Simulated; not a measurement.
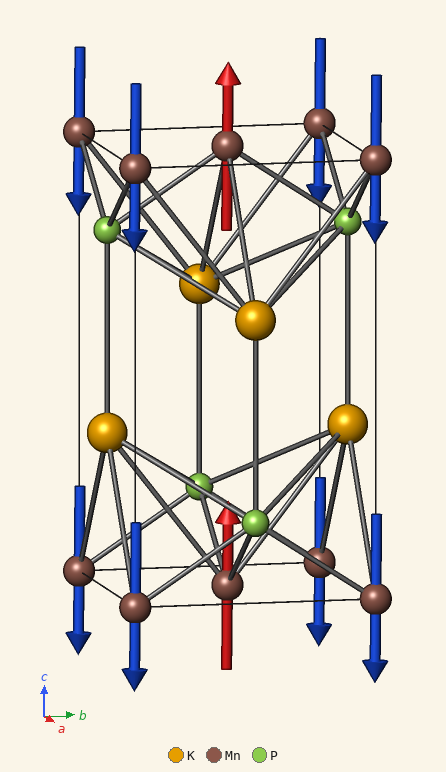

The figure gives a ball-and-stick picture of the atoms, viewed slightly off an axis. Thin lines show the simulation cell, with boundary atoms drawn in all their periodic places. Arrows are the site magnetic moments above 0.25 μB (those induced on non-metal atoms are left out); longer means larger, in their computed directions (spin part only); red points roughly along the largest moment (counted as +), blue roughly against it and purple across it.

This is the lowest state found for KMnP. Electronic-structure method: DFT, PAW plane waves, PBE+U, spin-orbit. Parameters: plane-wave cutoff 420 eV, k-points on a 6×6×3 grid, Fermi-Dirac smearing of 0.1 eV, U_eff = 2.18 eV on Mn d, spinor wavefunctions.

> What is the magnetic arrangement?

Antiferromagnetic (within this cell). Site moments: 1 Mn +3.8 μB and 1 Mn −3.8 μB. The net spin moment of the whole cell is 0.0 μB.

Note that this is a structure as deposited in the Crystallography Open Database, scaled to 99.3 % of the listed volume, and that it hasn't been relaxed. It was run through an electronic-structure code as a DFT input.

The run behind this (6 atoms in its input) took 6.4 min (wall time) on 2 threads (processor not recorded). The program was a development build.
